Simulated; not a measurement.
System: H on a slab of content ZrS₂.

Starting cell:
```xyz
18
Lattice="7.2700 0.0000 0.0000 0.0000 5.7227 0.0000 0.0000 0.0000 25.3947" Properties=species:S:1:pos:R:3 pbc="T T T"
S     3.6350    1.4607    8.5001
S     0.0000    1.4607    8.5001
Zr    1.8175    0.0000    9.5494
Zr    5.4525    0.0000    9.5494
S     3.6350    4.2620   10.5987
S     0.0000    4.2620   10.5987
S     5.4525    1.4607   11.6480
S     1.8175    1.4607   11.6480
Zr    3.6350    0.0120   12.7037
Zr    0.0000    0.0120   12.7037
S     5.4525    4.1619   13.6949
S     1.8175    4.1619   13.6949
S     0.0000    1.3469   14.8313
S     3.6350    1.3469   14.8313
Zr    5.4525   -0.2861   15.7866
Zr    1.8175   -0.2861   15.7866
S     0.0000    4.5022   17.1252
S     3.6350    4.5022   17.1252
```

Input of one of the runs behind the figure:
```
crystal:
  lattice:
    - [7.2700394485, 0.0, 0.0]
    - [0.0, 5.7227453154, 0.0]
    - [0.0, 0.0, 27.3947184652]
  atoms:
    - { symbol: S, position: [0.5, 0.2552453932, 0.3102787864] }
    - { symbol: S, position: [0.0, 0.2552453932, 0.3102787864] }
    - { symbol: Zr, position: [0.25, 0.0, 0.3485832432] }
    - { symbol: Zr, position: [0.75, 0.0, 0.3485832432] }
    - { symbol: S, position: [0.5, 0.7447546068, 0.3868876999] }
    - { symbol: S, position: [0.0, 0.7447546068, 0.3868876999] }
    - { symbol: S, position: [0.75, 0.2552453932, 0.4251921566] }
    - { symbol: S, position: [0.25, 0.2552453932, 0.4251921566] }
    - { symbol: Zr, position: [0.5, 0.002101919, 0.4637262486] }
    - { symbol: Zr, position: [0.0, 0.002101919, 0.4637262486] }
    - { symbol: S, position: [0.75, 0.7272558451, 0.4999111515] }
    - { symbol: S, position: [0.25, 0.7272558451, 0.4999111515] }
    - { symbol: S, position: [0.0, 0.2353610668, 0.5413903045] }
    - { symbol: S, position: [0.5, 0.2353610668, 0.5413903045] }
    - { symbol: Zr, position: [0.75, -0.0500008433, 0.5762620344] }
    - { symbol: Zr, position: [0.25, -0.0500008433, 0.5762620344] }
    - { symbol: S, position: [0.0, 0.7867343491, 0.6251231332] }
    - { symbol: S, position: [0.5, 0.7867343491, 0.6251231332] }
    - { symbol: H, position: [0.5, 0.7867343491, 0.674767739], spin: 1.0 }
basis:
  ecutwfc: 420
kpoints:
  mp_grid: { grid: [4, 5, 1] }
hamiltonian:
  xc: pbe
  dispersion: d3bj
scf:
  occupations: { method: gaussian, width: 0.05 }
output:
  forces: true
  eigenvalues: true
  populations: true
  write_density: true
  write_potential: true
  elf: true
  volumetric_format: npy
magnetization:
  spin_polarized: true
relax:
  adjacent_minimum: "off"
  f_tol: 0.03
  max_steps: 70
  constraints: [{ sites: [0, 1, 2, 3, 4, 5, 6, 7] }]
efield:
  axis: 3
  dipole_correction: true
  ramp_width: 0.04
```

Run as:
```bash
dft run input.yaml --threads 4 --pin off --max-ram 10240MiB --backend cpu --events-out ev --progress --plain --runs-dir out
```

Method: adsorption at several starting sites on a slab cut from the named crystal, one adsorbate a surface cell, the lower planes held, the adsorption energy counts from the clean slab and the free, spin-polarised adsorbate, negative where bound, plane waves with PAW datasets, Γ-centred k mesh. Level: PBE with D3(BJ), collinear spin.

- crystal formula: ZrS2
- crystal space group number: 164
- Miller index h: 1
- Miller index k: 0
- Miller index l: 0
- top plane: S
- bottom plane: S
- planes: 9
- surface cell: (2, 1)
- slab thickness as cut: 8.39 Å
- vacuum: 17 Å
- surface area: 41.6 Å²
- wave cutoff: 420 eV
- k mesh: 4×5×1
- occupations: Gaussian
- smearing width: 0.05 eV
- boundary: dipole corrected
- adsorbate: H

Sites are named by a rule of distances and placed in fractions of the cell vectors a and b; the slab's top layers relax too; key: 1 = top site at (0.50, 0.79); 2 = bridge site at (0.25, 0.79).

What does the calculation give for the adsorption energy of each starting site?

The adsorbate slid sideways from no. 1 (by 0.6 Å). Among these starts the lowest is no. 1, at −1.938 eV; no. 2 is 0.680 eV higher. The height over highest slab atom, in Å, is 1.015 for no. 1 and 0.195 for no. 2. The lateral move, in Å, is 0.61 for no. 1 and 0.09 for no. 2. The dipole change, in e Å, is 0.250 for no. 1 and 0.113 for no. 2.

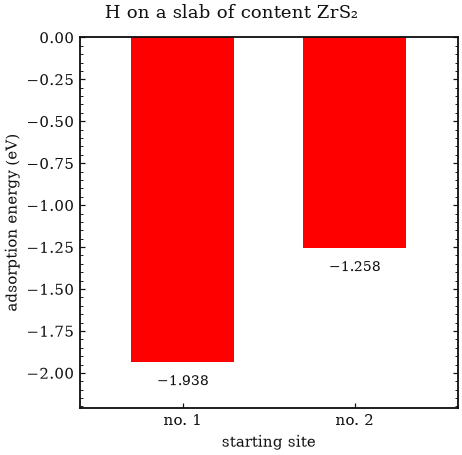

Caveats: odd k mesh can miss points on the zone edge; starting moments lost; xc potential rough in thin density.

Run times: 3 timed runs behind this (PBE+D3(BJ) relaxation; inputs of 18 to 19 atoms) took 2.9 to 22 min of wall time each, on 4 threads of Arm Neoverse V2. The hosts were shared with other jobs. The program was a development build.
